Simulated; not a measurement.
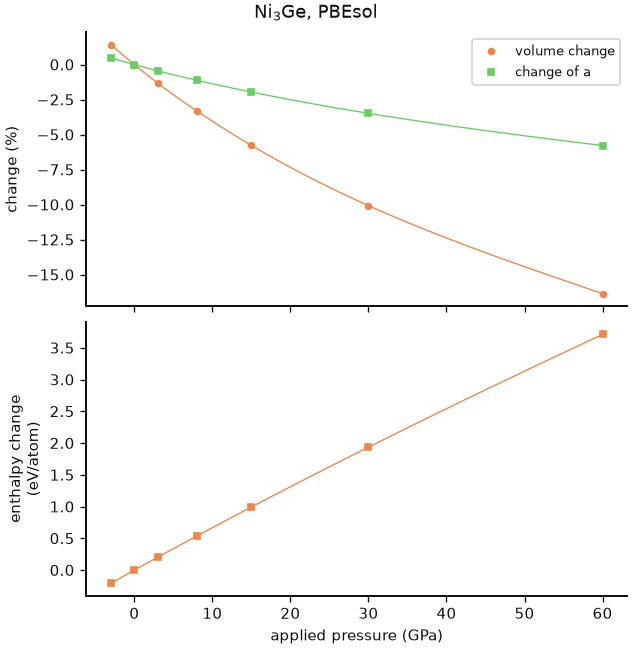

Plotted: volume change, change of a and enthalpy change against applied pressure for Ni₃Ge, space group Pm-3m (No. 221).

Cell as given: a = 3.525 Å, b = 3.525 Å, c = 3.525 Å, α = 90.00°, β = 90.00°, γ = 90.00°; 4 atoms.

How it was computed, with an electronic-structure code: volume, enthalpy and cell of a crystal along a series of hydrostatic pressures at zero temperature, keeping its symmetry; changes are against the given cell; the k mesh follows the cell and the gap; plane waves with PAW datasets, Γ-centred k mesh; energies extrapolated to zero smearing. Level: PBEsol, no spin polarisation.

wave cutoff 420 eV; occupations Gaussian; k mesh at zero pressure 12×12×12; smearing width at zero pressure 0.1 eV.

The change of b equals the change of a; the change of c equals the change of a.

Q: What does the volume change do across the range?

A: It falls from 1.41 % at applied pressure −3 GPa to −16.36 % at 60 GPa.

Q: What does the change of a do across the range?

A: It falls from 0.47 % at applied pressure −3 GPa to −5.78 % at 60 GPa.

Q: Read off the course of the enthalpy change.

A: It rises from −0.21 eV/atom at applied pressure −3 GPa to 3.71 eV/atom at 60 GPa.

Caveats: far from the equilibrium volume; no spin polarisation, a magnetic state may lie lower.

Time and hardware: 7 timed runs behind this (inputs of 4 atoms) took 29 to 59 s of wall time each (median 30 s), on one thread of Arm Neoverse N1 or Intel Xeon Platinum 8259CL (Skylake/Cascade Lake). For example: PBEsol cell relaxation, 59 s. The hosts were shared with other jobs. The program was a development build.
